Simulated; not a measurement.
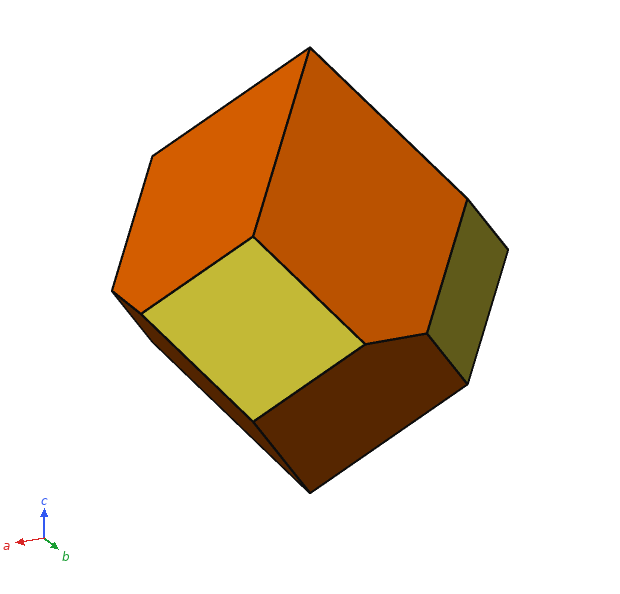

The shape was computed with the Donnay–Harker form of the Bravais–Friedel law: planes with larger spacing d grow more slowly and so show as larger faces; centring, glide planes and screw axes halve or divide d. Faces of one form share a colour. Cell of Ge: space group P4_32_12 (No. 96), a = 5.905 Å, b = 5.905 Å, c = 6.995 Å, α = 90.00°, β = 90.00°, γ = 90.00°. Source: the end point of a relaxation with DFT, PBEsol, plane waves (420 eV) with PAW, scalar-relativistic. Forms under 0.4 % of the area are left out. Forms are taken in the Laue class: a face and its opposite count as one form.

> Index the forms that can be seen.

orange: {101} (d = 4.51 Å, 78 % of the area); yellow: {110} (d = 4.18 Å, 22 % of the area).

Cost: the PBEsol relaxation behind this (12 atoms in its input) took 11 s of wall time on 4 threads of Intel Xeon Platinum 8375C (Ice Lake), with a peak memory of 0.83 GiB. The host was shared, so the time is rough. The program was a development build.
